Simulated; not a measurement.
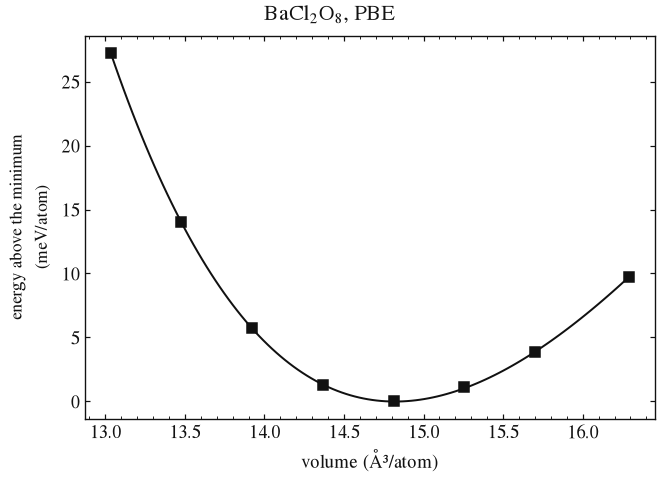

Method: third-order Birch-Murnaghan fit to density functional energies at scaled volumes of the given relaxed cell, shape and atoms relaxed at each volume (as far as symmetry leaves them free); energies count from the fitted minimum; plane waves with PAW datasets, Γ-centred k mesh. Level: PBE, no spin polarisation.

```json
{"setting": "wave cutoff", "value": "420 eV"}
{"setting": "k mesh", "value": "4×4×4"}
{"setting": "occupations", "value": "Gaussian"}
{"setting": "smearing width", "value": "0.02 eV"}
```

Cell as given: a = 9.425 Å, b = 8.243 Å, c = 7.005 Å, α = 75.87°, β = 58.01°, γ = 46.12°; 22 atoms.

**Figure.** Energy above the minimum against volume for BaCl₂O₈, space group Fddd (No. 70).

A third-order Birch–Murnaghan fit gives V0 = 14.82 Å³/atom, B0 = 28.2 GPa. The energy above the minimum is 27.2 meV/atom at volume 13.034 Å³/atom and 9.7 meV/atom at 16.293 Å³/atom; the lowest computed point is at volume 14.812 Å³/atom (0.0 meV/atom), and no other minimum shows.

Wall times with 22 atoms in the input, where recorded: PBE cell relaxation, 86 s; PBE fixed-volume relaxation (7 runs), 86 s to 2.1 min each. They ran on 4 threads of Arm Neoverse V1. The times give a sense of scale, and aren't a controlled comparison. The hosts were shared, and the program was a development build.
